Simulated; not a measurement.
Geometry relaxation of Cu2O (part 1 of 2)

System: Cu2O (Pn-3m, 6 atoms in the cell).
Method: DFT PBE+U, scalar-relativistic, plane waves, PAW, Ueff = 4 eV on Cu d, no spin polarisation.

The structure derives from an entry of the Crystallography Open Database.

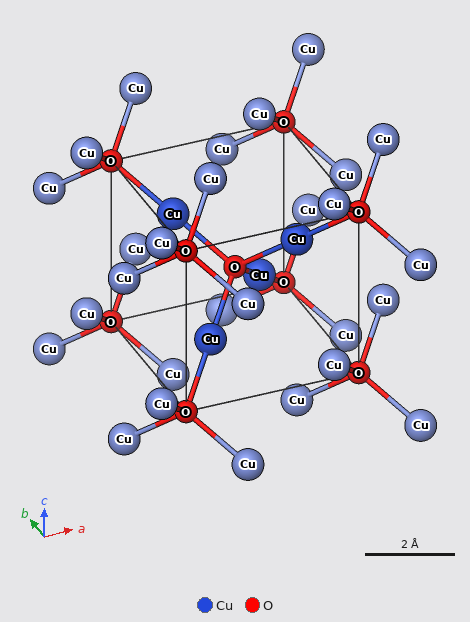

The starting structure (ball-and-stick view of the cell of the calculation, seen at an oblique angle; neighbours outside the cell are drawn fainter). An atom can appear more than once, as a periodic image. Near neighbours in the periodic cell (some may lie outside the picture): Cu has 2 O at 1.84 Å; O has 4 Cu at 1.84 Å.

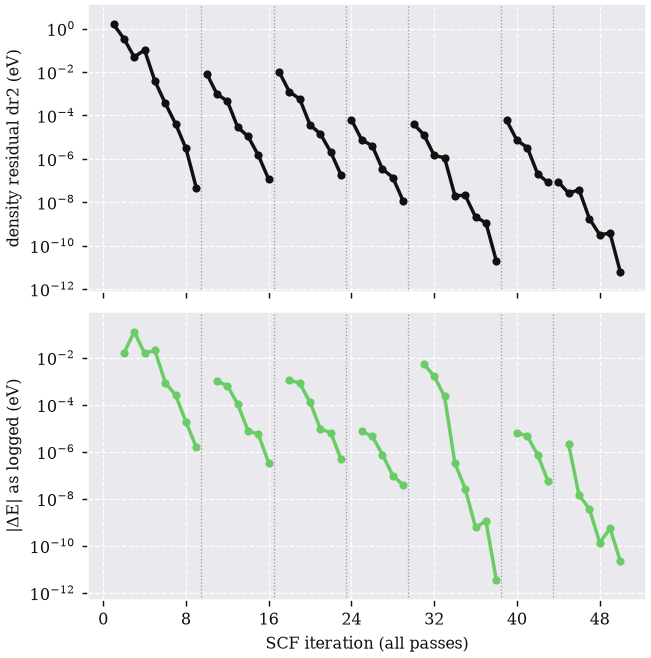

Convergence of the self-consistent field: density residual dr2 and size of the energy change against the SCF iteration. The dotted lines part the SCF passes of the relaxation: geometry steps, rejected trials and re-solves on a re-selected basis. The 7 passes take 5 to 9 iterations each, 50 in all.

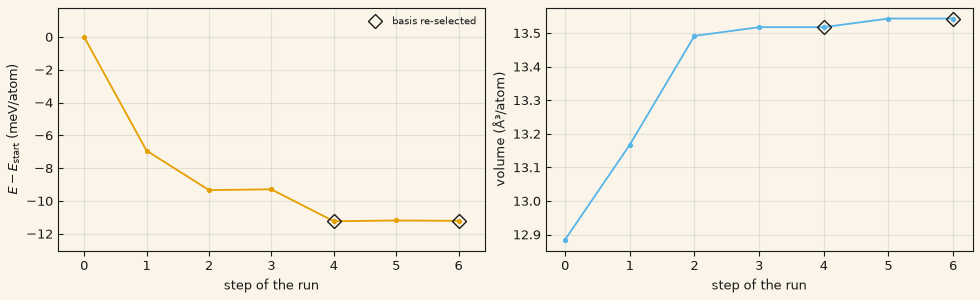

Progress of the relaxation, step by step (the first geometry is step 0 here and step 1 in the log).

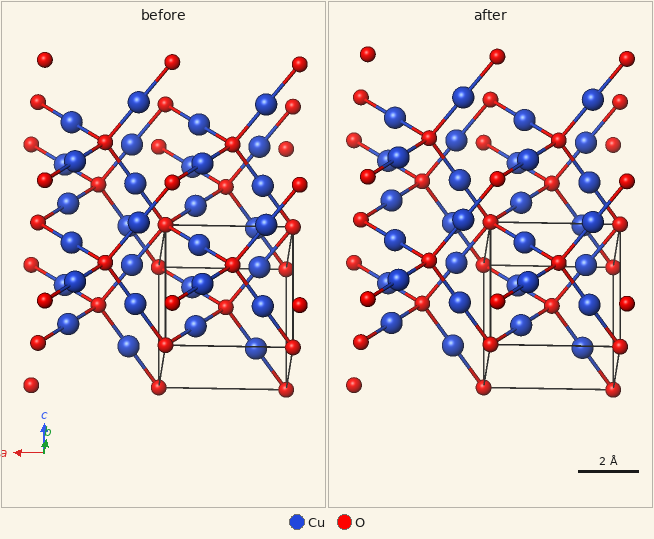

Before (left) and after (right) the relaxation, at one scale (ball-and-stick view of the cell of the calculation, repeated 2 × 2 × 2, seen at an oblique angle). Over 4 geometry steps the energy falls by 11.2 meV per atom. All forces vanish by symmetry, so only the cell relaxes. Pressure: 5.71 GPa at the start and 0.01 GPa at the end. No atom moves by more than 0.005 Å relative to the cell. The drawn cell changes as follows: a = b = c 4.260 → 4.331 Å (+1.7 %); the volume changes by +5.1 %. Distances before and after: Cu1–O5 1.845 → 1.876 Å. The space group stays Pn-3m (No. 224). The energy change given includes the shifts at the re-selections in mid-walk, which come without any move. A last SCF at the same geometry on a re-selected plane-wave basis shifts the energy by next to nothing (0.0 meV per atom). (Atoms are counted from 1 in the order of the input.)

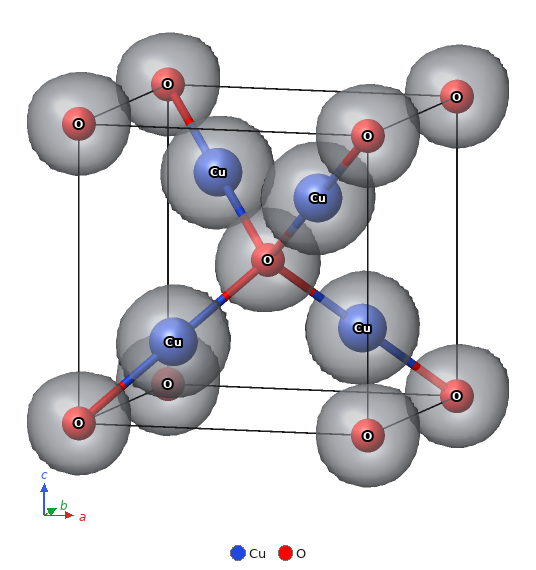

Isosurface of the valence charge density (pseudo) at 1 e/Å³ (grey), seen slightly off an axis. Sticks mark near contacts. The outline is the cell set on symmetry axes. At this value the density breaks into separate islands; it holds about 85 % of the electrons treated as valence (semicore included). It is pinched off along the Cu–O (1.88 Å) contacts. On the grid the lowest density along these lines, outside the cores, is 0.76 e/Å³ (Cu–O, 1.88 Å). The plotted fields are those of the smooth pseudo-waves, so they aren't physical inside the PAW spheres.

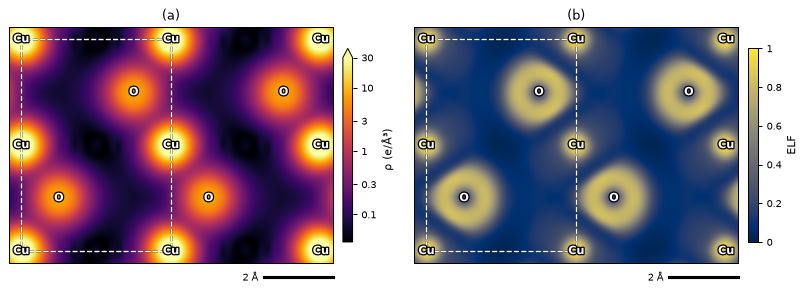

(a) valence pseudo-density; (b) electron localisation function on the (101̄) plane of the conventional cell. The section cuts through Cu and O sites. Cu–O (1.88 Å): ρ is about 0.76 e/Å³ halfway; the ELF is about 0.20 at the midpoint. Away from the nuclei the density in this plane falls to 0.04 e/Å³ at its lowest. The strong features right at Cu lie inside the PAW spheres (semicore, d or f shells) and say nothing about bonding.

The input and output of the run follow.

**Input**
```yaml
crystal:
  lattice:
    - [4.26, 0.0, 0.0]
    - [0.0, 4.26, 0.0]
    - [0.0, 0.0, 4.26]
  atoms:
    - { symbol: Cu, position: [0.25, 0.25, 0.25] }
    - { symbol: Cu, position: [0.25, 0.75, 0.75] }
    - { symbol: Cu, position: [0.75, 0.75, 0.25] }
    - { symbol: Cu, position: [0.75, 0.25, 0.75] }
    - { symbol: O, position: [0.0, 0.0, 0.0] }
    - { symbol: O, position: [0.5, 0.5, 0.5] }
basis:
  ecutwfc: 420
kpoints:
  mp_grid: { grid: [6, 6, 6] }
hamiltonian:
  xc: pbe
  hubbard: { sites: [{ species: Cu, l: d, u_eff: 4.0 }] }
scf:
  occupations: { method: gaussian, width: 0.02 }
output:
  forces: true
  stress: true
  eigenvalues: true
  write_density: true
  write_potential: true
  elf: true
  volumetric_format: npy
relax:
  adjacent_minimum: "off"
  f_tol: 0.005
  max_steps: 80
  cell: { stress_tol: 0.05 }
```

Run as:
```bash
dft run input.yaml --threads 2 --pin off --max-ram 5120MiB --backend cpu --events-out ev --progress --plain --runs-dir out
```

**What the program printed**
```
Cu: projections on atomic orbitals take those of the free atom [Ne] 3s2 3p6 3d10 4s1, of charge +0.00 (hamiltonian.pseudopotentials.projection_atoms); the dataset's partial waves leave at most 2.0e-6 of an orbital's norm unspanned inside its sphere
O: projections on atomic orbitals take those of the free atom [He] 2s2 2p4, of charge +0.00 (hamiltonian.pseudopotentials.projection_atoms); the dataset's partial waves leave at most 1.9e-8 of an orbital's norm unspanned inside its sphere
Engine: dft, x86_64-unknown-linux-gnu
Pseudopotentials: kind: paw
Pseudopotential: Cu, paw, valence charge 19, recommended cutoff 420 eV (normal), Cu.paw
Pseudopotential: O, paw, valence charge 6, recommended cutoff 420 eV (normal), O.paw
Functional definition: PBE
  parameter kappa = 0.804
  parameter beta = 0.06672455060314922
  exchange = pbe_x(kappa = kappa, mu = beta*pi^2/3)
  correlation = pbe_c(beta = beta)
Crystal: 6 atoms, lattice volume = 77.309 Å³
Basis set: ecut = 420 eV, 1503 PW (Γ), exchange–correlation on 60×60×60 points (8 copies of the dense FFT grid, shifted against one another)
Bands: 53, of which v1, the nominal top of the filled ones, is band 44 counted from 1 (43 counted from 0)
Symmetry: 48 space group operations
Space group: Pn-3m (ITA 224), of the structure as read, at distance tolerance 4.3e-5 Å
k-points: 20 of 216
Non-local potential: Cu, projectors of the file, l = 0: 3, l = 1: 2, l = 2: 3, l = 3: 1
Non-local potential: O, projectors of the file, l = 0: 2, l = 1: 2, l = 2: 1
PAW form: soft (Blöchl's): semilocal exchange-correlation on the pseudo side does not see the compensation charge
PAW one-centre angular grid: Cu, 590 points (default); XC on 64 Gauss nodes
PAW one-centre angular grid: O, 110 points (default); XC on 64 Gauss nodes
Initial density: superposition of atomic densities (chi_scale 0.1, normalization cell, long waves of neutral atoms under a Hubbard term (reshape's long-wave potential 0.00 eV rms, cloud 1.98 Å wide))
Initial wavefunctions: pseudopotential atomic-orbital guess
Functional: x = pbe(κ = 0.804, μ = 0.2195149727645171), c = pbe(β = 0.06672455060314922)
iter 1 solved again at ethr=1.79e-3 eV; its pass at ethr=3.10e-3 eV (dr2=1.57e0 eV) is discarded
SCF iter   1: F=—  HF=-27630.684484 eV  |F-HF|=—  |Δ(HF+E_count)|=         —  Δρ=5.74e-2  dr2=1.59e0  ethr=1.79e-3  ⟨swp⟩=1.1  Hψ=4649  notcnv=0
preconditioner: auto → Resta (q_TF=auto, 2.788 Å⁻¹)  ε∞=9.1  [insulator: Δε(μ)=0.699 eV  Ē_g=11.124 eV  σ=0.020 eV  W_gap=1.00  n_scr=26 (ndim 8)  ℏωp=31.6 eV  f_vac=0.004  D(μ)=0.00/eV (n_scr^D=0)  ε∞_Penn≈9.1]
SCF iter   2: F=—  HF=-27630.669156 eV  |F-HF|=—  |Δ(HF+E_count)|=   1.53e-2  Δρ=3.39e-2  dr2=3.50e-1  ethr=1.79e-3  ⟨swp⟩=2.3  Hψ=1806  notcnv=0
SCF iter   3: F=—  HF=-27630.797039 eV  |F-HF|=—  |Δ(HF+E_count)|=   1.28e-1  Δρ=1.19e-2  dr2=4.96e-2  ethr=3.98e-4  ⟨swp⟩=2.5  Hψ=1900  notcnv=0  defer=62
SCF iter   4: F=—  HF=-27630.812565 eV  |F-HF|=—  |Δ(HF+E_count)|=   1.55e-2  Δρ=1.54e-2  dr2=1.04e-1  ethr=5.64e-5  ⟨swp⟩=2.9  Hψ=2058  notcnv=0  defer=62
SCF iter   5: F=—  HF=-27630.792003 eV  |F-HF|=—  |Δ(HF+E_count)|=   2.06e-2  Δρ=2.26e-3  dr2=3.87e-3  ethr=5.64e-5  ⟨swp⟩=2.0  Hψ=1743  notcnv=0  defer=62
SCF iter   6: F=—  HF=-27630.792888 eV  |F-HF|=—  |Δ(HF+E_count)|=   8.85e-4  Δρ=7.96e-4  dr2=3.67e-4  ethr=4.40e-6  ⟨swp⟩=2.0  Hψ=1624  notcnv=0  defer=62
SCF iter   7: F=—  HF=-27630.793145 eV  |F-HF|=—  |Δ(HF+E_count)|=   2.57e-4  Δρ=2.01e-4  dr2=4.11e-5  ethr=4.17e-7  ⟨swp⟩=2.0  Hψ=1520  notcnv=0  defer=62
SCF iter   8: F=—  HF=-27630.793164 eV  |F-HF|=—  |Δ(HF+E_count)|=   1.91e-5  Δρ=7.44e-5  dr2=3.06e-6  ethr=4.67e-8  ⟨swp⟩=2.0  Hψ=1427  notcnv=0  defer=62
SCF iter   9: F=-27630.793165 eV  HF=-27630.793165 eV  |F-HF|=2.89e-8  |Δ(HF+E_count)|=   1.56e-6  Δρ=7.85e-6  dr2=4.67e-8  ethr=1.14e-10  ⟨swp⟩=10.4  Hψ=7450  notcnv=0
SCF 1 converged in 9 iterations: F = -27630.793165 eV  dr2 = 4.67e-8
  greatest PAW one-centre occupation: 1.000 electrons in one spin orbital (limit 2), on the Cu atom at site 3 (counted from 0), in its partial waves of l = 0
relax step   1: F+E_penalty+E_count = -27630.79316525 eV  Δ(F+E_penalty+E_count) = +0.000e0 eV  max|allowed force component| = 2.698e-18 eV/Å  Δτ_max = 0.0000 Å  P = +5.714 GPa  Ω = 77.309 Å³  (9 SCF iters, dr2 threshold 1.00e-7 eV, accepted)
Crystal: 6 atoms, lattice volume = 79.003 Å³
Basis set: ecut = 420 eV, 1551 PW (Γ), exchange–correlation on 60×60×60 points (8 copies of the dense FFT grid, shifted against one another)
Initial density: handed on by an earlier stage of this run
Initial wavefunctions: those handed on with the density
iter 1 solved again at ethr=9.60e-6 eV; its pass at ethr=3.10e-3 eV (dr2=8.45e-3 eV) is discarded
SCF iter   1: F=—  HF=-27630.836487 eV  |F-HF|=—  |Δ(HF+E_count)|=         —  Δρ=4.23e-3  dr2=8.58e-3  ethr=9.60e-6  ⟨swp⟩=2.1  Hψ=4267  notcnv=0
preconditioner: auto → Resta (q_TF=auto, 2.778 Å⁻¹)  ε∞=9.2  [insulator: Δε(μ)=0.743 eV  Ē_g=10.933 eV  σ=0.020 eV  W_gap=1.00  n_scr=26 (ndim 8)  ℏωp=31.3 eV  f_vac=0.025  D(μ)=0.00/eV (n_scr^D=0)  ε∞_Penn≈9.2]
SCF iter   2: F=—  HF=-27630.835487 eV  |F-HF|=—  |Δ(HF+E_count)|=   1.00e-3  Δρ=1.59e-3  dr2=9.74e-4  ethr=9.60e-6  ⟨swp⟩=2.0  Hψ=1731  notcnv=0
SCF iter   3: F=—  HF=-27630.834832 eV  |F-HF|=—  |Δ(HF+E_count)|=   6.56e-4  Δρ=8.78e-4  dr2=4.62e-4  ethr=1.11e-6  ⟨swp⟩=2.0  Hψ=2101  notcnv=0
SCF iter   4: F=—  HF=-27630.834725 eV  |F-HF|=—  |Δ(HF+E_count)|=   1.07e-4  Δρ=2.16e-4  dr2=2.90e-5  ethr=5.26e-7  ⟨swp⟩=2.4  Hψ=1415  notcnv=0
SCF iter   5: F=—  HF=-27630.834733 eV  |F-HF|=—  |Δ(HF+E_count)|=   7.94e-6  Δρ=1.39e-4  dr2=1.10e-5  ethr=3.29e-8  ⟨swp⟩=2.0  Hψ=1618  notcnv=0
SCF iter   6: F=—  HF=-27630.834738 eV  |F-HF|=—  |Δ(HF+E_count)|=   5.54e-6  Δρ=3.68e-5  dr2=1.46e-6  ethr=1.25e-8  ⟨swp⟩=2.0  Hψ=1466  notcnv=0
SCF iter   7: F=-27630.834738 eV  HF=-27630.834738 eV  |F-HF|=1.61e-8  |Δ(HF+E_count)|=   3.35e-7  Δρ=1.06e-5  dr2=1.15e-7  ethr=6.82e-10  ⟨swp⟩=8.3  Hψ=6856  notcnv=0
SCF 2 converged in 7 iterations: F = -27630.834738 eV  dr2 = 1.15e-7
  greatest PAW one-centre occupation: 1.000 electrons in one spin orbital (limit 2), on the Cu atom at site 0 (counted from 0), in its partial waves of l = 0
relax step   2: F+E_penalty+E_count = -27630.83473847 eV  Δ(F+E_penalty+E_count) = -4.157e-2 eV  max|allowed force component| = 2.660e-17 eV/Å  Δτ_max = 0.0000 Å  P = +2.990 GPa  Ω = 79.003 Å³  energy of the carried Pulay correction = -4.185e-3 eV  (7 SCF iters, dr2 threshold 6.00e-7 eV, accepted)
Crystal: 6 atoms, lattice volume = 80.950 Å³
Basis set: ecut = 420 eV, 1575 PW (Γ), exchange–correlation on 60×60×60 points (8 copies of the dense FFT grid, shifted against one another)
iter 1 solved again at ethr=1.16e-5 eV; its pass at ethr=3.10e-3 eV (dr2=1.02e-2 eV) is discarded
SCF iter   1: F=—  HF=-27630.851243 eV  |F-HF|=—  |Δ(HF+E_count)|=         —  Δρ=4.62e-3  dr2=1.04e-2  ethr=1.16e-5  ⟨swp⟩=2.2  Hψ=4260  notcnv=0
preconditioner: auto → Resta (q_TF=auto, 2.767 Å⁻¹)  ε∞=9.2  [insulator: Δε(μ)=0.689 eV  Ē_g=10.770 eV  σ=0.020 eV  W_gap=1.00  n_scr=26 (ndim 8)  ℏωp=30.9 eV  f_vac=0.029  D(μ)=0.00/eV (n_scr^D=0)  ε∞_Penn≈9.2]
SCF iter   2: F=—  HF=-27630.850091 eV  |F-HF|=—  |Δ(HF+E_count)|=   1.15e-3  Δρ=1.75e-3  dr2=1.24e-3  ethr=1.16e-5  ⟨swp⟩=2.0  Hψ=1731  notcnv=0
SCF iter   3: F=—  HF=-27630.849270 eV  |F-HF|=—  |Δ(HF+E_count)|=   8.22e-4  Δρ=9.69e-4  dr2=5.78e-4  ethr=1.41e-6  ⟨swp⟩=2.0  Hψ=2049  notcnv=0
SCF iter   4: F=—  HF=-27630.849142 eV  |F-HF|=—  |Δ(HF+E_count)|=   1.27e-4  Δρ=2.39e-4  dr2=3.65e-5  ethr=6.57e-7  ⟨swp⟩=2.4  Hψ=1392  notcnv=0
SCF iter   5: F=—  HF=-27630.849152 eV  |F-HF|=—  |Δ(HF+E_count)|=   9.34e-6  Δρ=1.52e-4  dr2=1.42e-5  ethr=4.15e-8  ⟨swp⟩=2.0  Hψ=1620  notcnv=0
SCF iter   6: F=—  HF=-27630.849158 eV  |F-HF|=—  |Δ(HF+E_count)|=   6.55e-6  Δρ=4.25e-5  dr2=2.05e-6  ethr=1.62e-8  ⟨swp⟩=2.1  Hψ=1463  notcnv=0
SCF iter   7: F=-27630.849159 eV  HF=-27630.849159 eV  |F-HF|=2.23e-8  |Δ(HF+E_count)|=   4.72e-7  Δρ=1.29e-5  dr2=1.78e-7  ethr=6.82e-10  ⟨swp⟩=8.8  Hψ=7252  notcnv=0
SCF 3 converged in 7 iterations: F = -27630.849159 eV  dr2 = 1.78e-7
relax step   3: F+E_penalty+E_count = -27630.84915882 eV  Δ(F+E_penalty+E_count) = -1.442e-2 eV  max|allowed force component| = 1.619e-17 eV/Å  Δτ_max = 0.0000 Å  P = +0.216 GPa  Ω = 80.950 Å³  energy of the carried Pulay correction = -8.882e-3 eV  (7 SCF iters, dr2 threshold 6.00e-7 eV, accepted)
Crystal: 6 atoms, lattice volume = 81.106 Å³
iter 1 solved again at ethr=7.66e-8 eV; its pass at ethr=3.10e-3 eV (dr2=6.74e-5 eV) is discarded
SCF iter   1: F=—  HF=-27630.848910 eV  |F-HF|=—  |Δ(HF+E_count)|=         —  Δρ=3.61e-4  dr2=6.39e-5  ethr=7.66e-8  ⟨swp⟩=2.0  Hψ=4153  notcnv=0
preconditioner: auto → Resta (q_TF=auto, 2.766 Å⁻¹)  ε∞=9.3  [insulator: Δε(μ)=0.683 eV  Ē_g=10.735 eV  σ=0.020 eV  W_gap=1.00  n_scr=26 (ndim 8)  ℏωp=30.9 eV  f_vac=0.028  D(μ)=0.00/eV (n_scr^D=0)  ε∞_Penn≈9.3]
SCF iter   2: F=—  HF=-27630.848903 eV  |F-HF|=—  |Δ(HF+E_count)|=   7.36e-6  Δρ=1.32e-4  dr2=7.47e-6  ethr=7.26e-8  ⟨swp⟩=2.0  Hψ=1541  notcnv=0
SCF iter   3: F=—  HF=-27630.848898 eV  |F-HF|=—  |Δ(HF+E_count)|=   4.66e-6  Δρ=7.97e-5  dr2=4.08e-6  ethr=8.49e-9  ⟨swp⟩=2.0  Hψ=1877  notcnv=0
SCF iter   4: F=—  HF=-27630.848897 eV  |F-HF|=—  |Δ(HF+E_count)|=   7.64e-7  Δρ=2.19e-5  dr2=3.38e-7  ethr=4.64e-9  ⟨swp⟩=2.5  Hψ=1433  notcnv=0
SCF iter   5: F=—  HF=-27630.848897 eV  |F-HF|=—  |Δ(HF+E_count)|=   9.68e-8  Δρ=1.34e-5  dr2=1.39e-7  ethr=1.33e-10  ⟨swp⟩=7.5  Hψ=6448  notcnv=0
SCF iter   6: F=-27630.848897 eV  HF=-27630.848897 eV  |F-HF|=1.77e-9  |Δ(HF+E_count)|=   3.91e-8  Δρ=3.86e-6  dr2=1.15e-8  ethr=1.33e-10  ⟨swp⟩=7.5  Hψ=6400  notcnv=0
SCF 4 converged in 6 iterations: F = -27630.848897 eV  dr2 = 1.15e-8
relax step   4: F+E_penalty+E_count = -27630.84889725 eV  Δ(F+E_penalty+E_count) = +2.616e-4 eV  max|allowed force component| = 1.503e-17 eV/Å  Δτ_max = 0.0000 Å  P = +0.009 GPa  Ω = 81.106 Å³  energy of the carried Pulay correction = -9.252e-3 eV  (6 SCF iters, dr2 threshold 1.17e-7 eV, accepted)
Initial wavefunctions: pseudopotential atomic-orbital guess (no wavefunctions were taken with the density)
iter 1 solved again at ethr=2.63e-7 eV; its pass at ethr=3.10e-3 eV (dr2=2.32e-4 eV) is discarded
```

A run of the PBE+U cell relaxation behind this (6 atoms in its input) took 37 s (wall time) on 2 threads of Intel Xeon Platinum 8375C (Ice Lake), with a peak memory of 0.49 GiB. The host was shared with other jobs. The program was a development build.
